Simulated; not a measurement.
# What a change does: single-point calculation on TiGa

System: TiGa (P4/mmm, 2 atoms in the cell).
Method of run 1: DFT, PBEsol, paw_fr, spin-orbit coupling.

The structure derives from a Materials Project entry. Text and figures count atoms from 1; the logs count them from 0 in places.

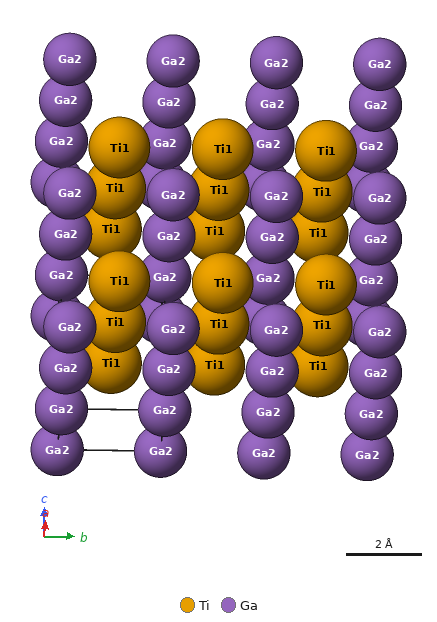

Fig. 1: The structure (spheres-only view of the cell of the calculation, repeated 3 × 3 × 2, seen at an oblique angle; atoms are numbered from 1 in the order of the input).

## Input file, run 1
```yaml
crystal:
  lattice:
    - [2.77852081033, 0.0, 0.0]
    - [0.0, 2.77852081033, 0.0]
    - [0.0, 0.0, 3.91389605225]
  atoms:
    - { symbol: Ti, position: [0.5, 0.5, 0.5] }
    - { symbol: Ga, position: [0.0, 0.0, 0.0] }
kpoints:
  mp_grid: { grid: [12, 12, 8] }
scf:
  occupations: { method: tetrahedron_uncorrected }
  mixing: { preconditioner: kerker }
hamiltonian:
  xc: pbesol
  pseudopotentials: { kind: paw_fr }
magnetization:
  noncollinear: true
  spin_orbit: true
output:
  forces: true
  stress: true
  eigenvalues: true
  eigenstates:
    nscf_kmesh: { grid: [16, 16, 10] }
    de_dk: true
    e_range: [-14, 14]
checkpoint:
  write: ck
  write_wavefunctions: false
basis:
  ecutwfc: "400 eV"
```

Command:
```bash
dft run input.yaml --threads 1 --pin off --max-ram 3072MiB --backend cpu --events-out ev --progress --plain --runs-dir out
```

Hardware: 1 thread of Arm Neoverse V2, 24 GiB of memory available, shared host.

## Output, shortened to warnings, some set-up lines, iterations and results (run 1)
```
Warning: basis.ecutwfc = 400 eV is below the records' recommended 420 eV, and the density's cutoff is lower with it unless basis.ecutrho_ratio is high enough to keep the records' density cutoff: compare with a run at a higher cutoff
Basis set: ecut = 400 eV, 553 PW (Γ), exchange–correlation on 40×40×54 points (8 copies of the dense FFT grid, shifted against one another)
Symmetry: 16 space group operations + 16 with time reversal
k-points: 140 of 1152
Initial density: superposition of atomic densities (chi_scale 0.1, normalization cell, long waves kept (reshape's long-wave potential 0.00 eV rms))
[...]
SCF iter   1: F=—  HF=-6218.791168 eV  |F-HF|=—  |Δ(HF+E_count)|=         —  Δρ=5.73e-2  dr2=1.56e0  dr2_m=0.00e0 (ungated)  ethr=3.10e-3  |M|=0.00e0 ∫|m|=0.00e0 μB  …
SCF iter   2: F=—  HF=-6218.520163 eV  |F-HF|=—  |Δ(HF+E_count)|=   2.71e-1  Δρ=3.90e-2  dr2=7.40e-1  dr2_m=0.00e0 (ungated)  ethr=3.10e-3  |M|=0.00e0 ∫|m|=0.00e0 μB  …
SCF iter   3: F=—  HF=-6218.322875 eV  |F-HF|=—  |Δ(HF+E_count)|=   1.97e-1  Δρ=1.73e-2  dr2=1.74e-1  dr2_m=0.00e0 (ungated)  ethr=2.96e-3  |M|=0.00e0 ∫|m|=0.00e0 μB  …
SCF iter   4: F=—  HF=-6218.268214 eV  |F-HF|=—  |Δ(HF+E_count)|=   5.47e-2  Δρ=4.29e-3  dr2=3.93e-3  dr2_m=0.00e0 (ungated)  ethr=6.98e-4  |M|=0.00e0 ∫|m|=0.00e0 μB  …
SCF iter   5: F=—  HF=-6218.268399 eV  |F-HF|=—  |Δ(HF+E_count)|=   1.85e-4  Δρ=1.71e-3  dr2=7.38e-4  dr2_m=0.00e0 (ungated)  ethr=1.57e-5  |M|=0.00e0 ∫|m|=0.00e0 μB  …
SCF iter   6: F=—  HF=-6218.268175 eV  |F-HF|=—  |Δ(HF+E_count)|=   2.25e-4  Δρ=5.94e-4  dr2=1.15e-4  dr2_m=0.00e0 (ungated)  ethr=2.95e-6  |M|=0.00e0 ∫|m|=0.00e0 μB  …
SCF iter   7: F=—  HF=-6218.268129 eV  |F-HF|=—  |Δ(HF+E_count)|=   4.57e-5  Δρ=2.22e-4  dr2=6.28e-6  dr2_m=0.00e0 (ungated)  ethr=4.61e-7  |M|=0.00e0 ∫|m|=0.00e0 μB  …
SCF iter   8: F=—  HF=-6218.268130 eV  |F-HF|=—  |Δ(HF+E_count)|=   1.17e-6  Δρ=7.17e-5  dr2=1.25e-6  dr2_m=0.00e0 (ungated)  ethr=2.51e-8  |M|=0.00e0 ∫|m|=0.00e0 μB  …
SCF iter   9: F=—  HF=-6218.268130 eV  |F-HF|=—  |Δ(HF+E_count)|=   2.88e-7  Δρ=1.24e-5  dr2=4.25e-8  dr2_m=0.00e0 (ungated)  ethr=5.01e-9  |M|=0.00e0 ∫|m|=0.00e0 μB  …
SCF iter  10: F=—  HF=-6218.268130 eV  |F-HF|=—  |Δ(HF+E_count)|=   1.69e-8  Δρ=2.79e-6  dr2=1.79e-9  dr2_m=0.00e0 (ungated)  ethr=1.70e-10  |M|=0.00e0 ∫|m|=0.00e0 μB  …
SCF iter  11: F=—  HF=-6218.268130 eV  |F-HF|=—  |Δ(HF+E_count)|=  6.37e-12  Δρ=1.43e-6  dr2=7.10e-10  dr2_m=0.00e0 (ungated)  ethr=7.14e-12  |M|=0.00e0 ∫|m|=0.00e0 μB  …
SCF iter  12: F=—  HF=-6218.268130 eV  |F-HF|=—  |Δ(HF+E_count)|=  3.10e-10  Δρ=3.78e-7  dr2=4.27e-11  dr2_m=0.00e0 (ungated)  ethr=2.84e-12  |M|=0.00e0 ∫|m|=0.00e0 μB  …
SCF iter  13: F=-6218.268130 eV  HF=-6218.268130 eV  |F-HF|=0.00e0  |Δ(HF+E_count)|=  1.82e-11  Δρ=6.96e-8  dr2=1.48e-12  dr2_m=0.00e0 (ungated)  ethr=1.00e-12  |M|=0.00e0 …
SCF 1 converged in 13 iterations: F = -6218.268130 eV  dr2 = 1.48e-12
NSCF: frozen V_eff on 270 k-points
SCF converged after 13 iterations
Magnetization: |M| = 0.0000 μB,  M = (+0.0000, +0.0000, +0.0000) μB
Absolute magnetization: 0.0000 μB (∫|m|)
  site 0: m = (+0.0000, +0.0000, +0.0000) μB, |m| = 0.0000 μB  (R = 1.14 Å)
  site 1: m = (+0.0000, +0.0000, +0.0000) μB, |m| = 0.0000 μB  (R = 1.14 Å)
Free energy (F): -6218.268130 eV
Harris-Foulkes:  -6218.268130 eV  (|F-HF|=0.00e0)
Internal energy: -6218.268100 eV  (E = F + TS)
E sigma→0 (E₀):  -6218.268130 eV
Entropy (-TS):   -0.000030 eV (-0.015 meV/atom)
Fermi energy:    14.057762 eV
--- Per-component energies (eV) ---
  E_band       = -126.543731
  E_kinetic    = 391.843474
  E_local      = -2361.495207  (includes V_loc(G=0)·N_el)
  E_nonlocal   = 433.986773
  E_hartree    = 1085.283371
  E_xc         = -167.523908
  E_vxc        = -182.631996  (∫ρ·V_xc dr)
  E_paw        = -2970.584759  (= ΣΔE_a)
  E_vpaw       = -578.813827  (= ΣTr[D̂ρ^β])
  E_aug_tail   = 0.000314  (compensation charges beyond the density's cutoff)
  E_ewald      = -2630.783947
  E_core_change = 1.005788  (= ΣΔE_core)
  E_smearing   = -0.000030  (= −TS)
  E_closure    = 0.000000  (closes the sum)
  Σ components = -6218.268130   (vs F -6218.268130, Δ=0.00e0)
--- Forces (eV/Å), atoms counted from 1 ---
  atom   1  Ti     0.00000000     0.00000000     0.00000000
  atom   2  Ga    -0.00000000     0.00000000     0.00000000
  max |Σ_I F_I| component: 4.29e-30 eV/Å
--- Stress (GPa, compression-positive) ---
        0.013856       0.000000       0.000000
        0.000000       0.013856       0.000000
        0.000000       0.000000       0.054568
  P = ⅓ Tr σ = 0.0274 GPa (0.274 kbar)
--- Fermi surface from the table of eigenstates, both spin states counted (twice the sheets' area in a run without spin) ---
  How far the three rows differ hints at the mesh's error and does not bound it.
  reading                E - E_F (eV)   area (Å⁻²)  resistivity times mean free path along x, y, z (Ω·m²), under one mean free path over the surface
  by tetrahedra               -0.0033       32.095  8.7314e-16  8.7314e-16  1.1643e-15
  by the states' slopes       -0.0161       31.059  8.6290e-16  8.6290e-16  1.3697e-15
  on every second point        0.0146       31.087  9.1477e-16  9.1477e-16  1.1571e-15
```

The input of run 2 differs as follows (lines with − go, lines with + come):
```diff
-  occupations: { method: tetrahedron_uncorrected }
-  mixing: { preconditioner: kerker }
+  occupations: { method: fermi_dirac, width: 0.08 }
-basis:
-  ecutwfc: "400 eV"
```

Predict how the results change.

The energy of run 2 (smearing taken to zero) is 16.1 meV per atom lower, the joint effect of these numerical settings. The plane waves at Γ go from 553 to 601.

## Output, shortened to warnings, some set-up lines, iterations and results (run 2)
```
Basis set: ecut = 420 eV, 601 PW (Γ), exchange–correlation on 40×40×54 points (8 copies of the dense FFT grid, shifted against one another)
Symmetry: 16 space group operations + 16 with time reversal
k-points: 140 of 1152
Initial density: superposition of atomic densities (chi_scale 0.1, normalization cell, long waves kept (reshape's long-wave potential 0.00 eV rms))
[...]
SCF iter   1: F=—  HF=-6218.835029 eV  |F-HF|=—  |Δ(HF+E_count)|=         —  Δρ=5.73e-2  dr2=1.55e0  dr2_m=0.00e0 (ungated)  ethr=3.10e-3  |M|=0.00e0 ∫|m|=0.00e0 μB  …
SCF iter   2: F=—  HF=-6218.564918 eV  |F-HF|=—  |Δ(HF+E_count)|=   2.70e-1  Δρ=3.91e-2  dr2=7.36e-1  dr2_m=0.00e0 (ungated)  ethr=3.10e-3  |M|=0.00e0 ∫|m|=0.00e0 μB  …
SCF iter   3: F=—  HF=-6218.319129 eV  |F-HF|=—  |Δ(HF+E_count)|=   2.46e-1  Δρ=1.04e-2  dr2=2.66e-2  dr2_m=0.00e0 (ungated)  ethr=2.95e-3  |M|=0.00e0 ∫|m|=0.00e0 μB  …
SCF iter   4: F=—  HF=-6218.315127 eV  |F-HF|=—  |Δ(HF+E_count)|=   4.00e-3  Δρ=5.70e-3  dr2=1.05e-2  dr2_m=0.00e0 (ungated)  ethr=1.07e-4  |M|=0.00e0 ∫|m|=0.00e0 μB  …
SCF iter   5: F=—  HF=-6218.314274 eV  |F-HF|=—  |Δ(HF+E_count)|=   8.53e-4  Δρ=2.32e-3  dr2=1.62e-3  dr2_m=0.00e0 (ungated)  ethr=4.21e-5  |M|=0.00e0 ∫|m|=0.00e0 μB  …
SCF iter   6: F=—  HF=-6218.314937 eV  |F-HF|=—  |Δ(HF+E_count)|=   6.64e-4  Δρ=8.68e-4  dr2=7.17e-5  dr2_m=0.00e0 (ungated)  ethr=6.48e-6  |M|=0.00e0 ∫|m|=0.00e0 μB  …
SCF iter   7: F=—  HF=-6218.315084 eV  |F-HF|=—  |Δ(HF+E_count)|=   1.47e-4  Δρ=1.03e-4  dr2=1.15e-6  dr2_m=0.00e0 (ungated)  ethr=2.87e-7  |M|=0.00e0 ∫|m|=0.00e0 μB  …
SCF iter   8: F=—  HF=-6218.315084 eV  |F-HF|=—  |Δ(HF+E_count)|=   3.66e-7  Δρ=1.54e-5  dr2=4.58e-8  dr2_m=0.00e0 (ungated)  ethr=4.60e-9  |M|=0.00e0 ∫|m|=0.00e0 μB  …
SCF iter   9: F=—  HF=-6218.315084 eV  |F-HF|=—  |Δ(HF+E_count)|=   1.56e-8  Δρ=1.14e-6  dr2=1.52e-10  dr2_m=0.00e0 (ungated)  ethr=1.83e-10  |M|=0.00e0 ∫|m|=0.00e0 μB  …
SCF iter  10: F=-6218.315084 eV  HF=-6218.315084 eV  |F-HF|=1.00e-11  |Δ(HF+E_count)|=  2.64e-11  Δρ=1.89e-7  dr2=8.12e-12  dr2_m=0.00e0 (ungated)  ethr=1.00e-12  |M|=0.00e0 …
SCF 1 converged in 10 iterations: F = -6218.315084 eV  dr2 = 8.12e-12
NSCF: frozen V_eff on 270 k-points
SCF converged after 10 iterations
Magnetization: |M| = 0.0000 μB,  M = (+0.0000, +0.0000, +0.0000) μB
Absolute magnetization: 0.0000 μB (∫|m|)
  site 0: m = (+0.0000, +0.0000, +0.0000) μB, |m| = 0.0000 μB  (R = 1.14 Å)
  site 1: m = (+0.0000, +0.0000, +0.0000) μB, |m| = 0.0000 μB  (R = 1.14 Å)
Free energy (F): -6218.315084 eV
Harris-Foulkes:  -6218.315084 eV  (|F-HF|=1.00e-11)
Internal energy: -6218.285442 eV  (E = F + TS)
E sigma→0 (E₀):  -6218.300263 eV
Entropy (-TS):   -0.029641 eV (-14.821 meV/atom)
Fermi energy:    14.055919 eV
--- Per-component energies (eV) ---
  E_band       = -126.589497
  E_kinetic    = 391.807694
  E_local      = -2361.457164  (includes V_loc(G=0)·N_el)
  E_nonlocal   = 433.988960
  E_hartree    = 1085.264684
  E_xc         = -167.533455
  E_vxc        = -182.642639  (∫ρ·V_xc dr)
  E_paw        = -2970.577989  (= ΣΔE_a)
  E_vpaw       = -578.815805  (= ΣTr[D̂ρ^β])
  E_aug_tail   = -0.000013  (compensation charges beyond the density's cutoff)
  E_ewald      = -2630.783947
  E_core_change = 1.005788  (= ΣΔE_core)
  E_smearing   = -0.029641  (= −TS)
  E_closure    = 0.000000  (closes the sum)
  Σ components = -6218.315084   (vs F -6218.315084, Δ=0.00e0)
--- Forces (eV/Å), atoms counted from 1 ---
  atom   1  Ti     0.00000000    -0.00000000     0.00000000
  atom   2  Ga    -0.00000000     0.00000000     0.00000000
  max |Σ_I F_I| component: 3.94e-29 eV/Å
--- Stress (GPa, compression-positive) ---
       -0.014022       0.000000       0.000000
        0.000000      -0.014022       0.000000
        0.000000       0.000000      -0.026274
  P = ⅓ Tr σ = -0.0181 GPa (-0.181 kbar)
--- Fermi surface from the table of eigenstates, both spin states counted (twice the sheets' area in a run without spin) ---
  How far the three rows differ hints at the mesh's error and does not bound it.
  reading                E - E_F (eV)   area (Å⁻²)  resistivity times mean free path along x, y, z (Ω·m²), under one mean free path over the surface
  by tetrahedra               -0.0075       32.073  8.7343e-16  8.7343e-16  1.1661e-15
  by the states' slopes       -0.0205       30.775  8.7077e-16  8.7077e-16  1.3829e-15
  on every second point        0.0103       31.065  9.1498e-16  9.1498e-16  1.1594e-15
```

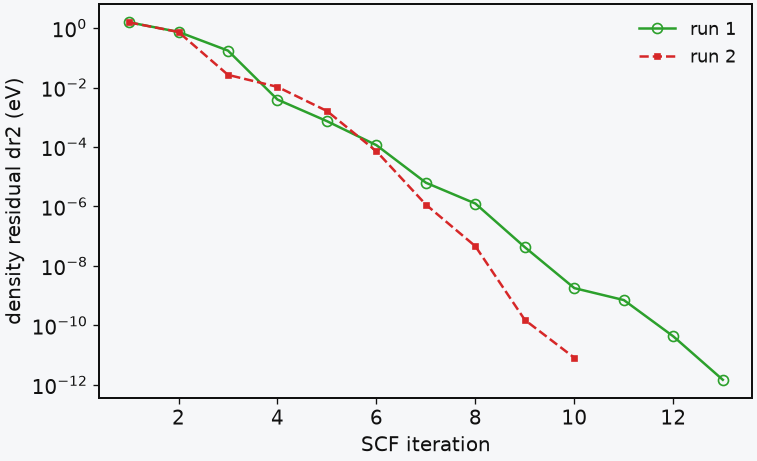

Fig. 2: Convergence of the two runs: density residual dr2 against the SCF iteration. Run 1 takes 13 iterations in all, and run 2 takes 10.

## The two runs side by side

| quantity | run 1 | run 2 |
| --- | --- | --- |
| outcome | converged | converged |
| free energy per atom (eV) | −3109.1341 | −3109.1575 |
| energy per atom, smearing taken to zero (eV) | −3109.1341 | −3109.1501 |
| net moment of the cell (μB) | 0.00 | 0.00 |
| absolute moment of the cell (μB) | 0.00 | 0.00 |
| pressure (GPa) | 0.03 | −0.02 |
| largest force (eV/Å) | 0.000 | 0.000 |
| irreducible k-points | 140 | 140 |
| plane waves at Γ | 553 | 601 |
| wall time (shared host) | 59 s | 65 s |

For run 1: Warnings: the cutoff is below the recommended one.
